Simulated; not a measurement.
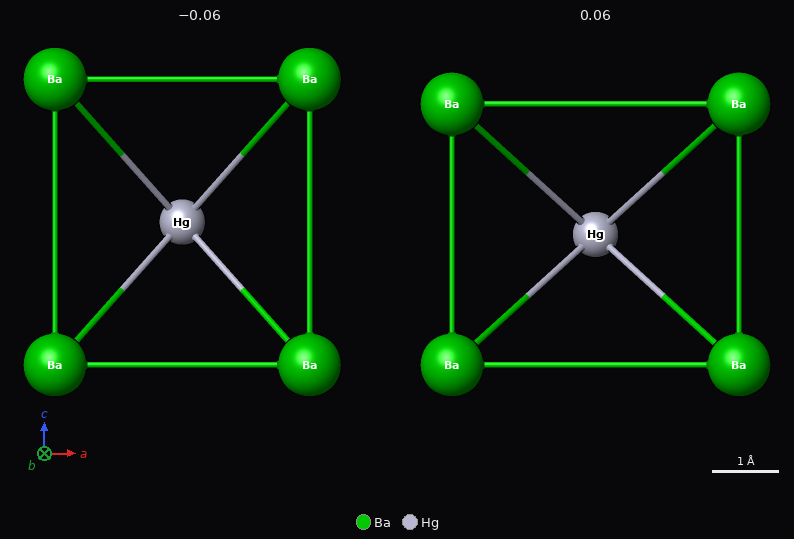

A crystal of BaHg (set up in Pm-3m), under biaxial strain in the a–b plane (c relaxed, atoms fixed by symmetry), with energies (extrapolated to zero smearing) counted from the relaxed crystal, which is the row at zero. The picture shows the first and the last member. A ball-and-stick model of the cell of the calculation, seen along the b axis.

Computed with an electronic-structure code: DFT r2SCAN, scalar-relativistic, plane waves, PAW. Set-up: plane-wave cutoff 500 eV; k-point mesh 10 × 10 × 10; occupations gaussian; smearing width 0.1 eV; no spin polarisation; force threshold 0.008 eV/Å.

| strain | energy (meV/atom) | a (Å) | c (Å) |
| --- | --- | --- | --- |
| −0.06 | 41.17 | 3.915 | 4.396 |
| −0.04 | ? | ? | ? |
| −0.02 | 4.73 | 4.082 | 4.230 |
| 0.0 | 0.00 | 4.165 | 4.165 |
| 0.02 | 4.62 | 4.248 | 4.115 |
| 0.04 | 18.07 | 4.332 | 4.065 |
| 0.06 | 39.38 | 4.415 | 4.015 |

### Estimate the missing row from the others, and compare with the calculation.

A parabola through three neighbouring rows (−0.06, −0.02, 0.0) gives, with Lagrange weights, (0.3333)(41.17) + (1.0000)(4.73) + (−0.3333)(0.00) = 18.45 meV/atom. The calculation gives 18.64 meV/atom (a = 3.999 Å, c = 4.307 Å). The estimate is 0.19 meV/atom too low. From the first member to the last: Ba–Ba 3.915 → 4.415 Å, Ba–Ba 4.396 → 4.015 Å, Ba–Hg 3.535 → 3.712 Å.

The whole series:

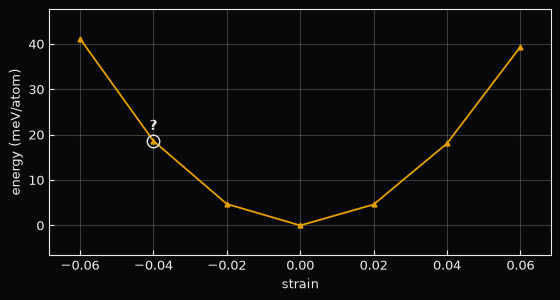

Wall time of the runs with 2 atoms in the input, where recorded: r2SCAN single point, 12 s; r2SCAN cell relaxation (6 runs), 99 s to 2.9 min each. They ran on one thread (processor not recorded). The times give a sense of scale, and aren't a controlled comparison. The program was a development build.
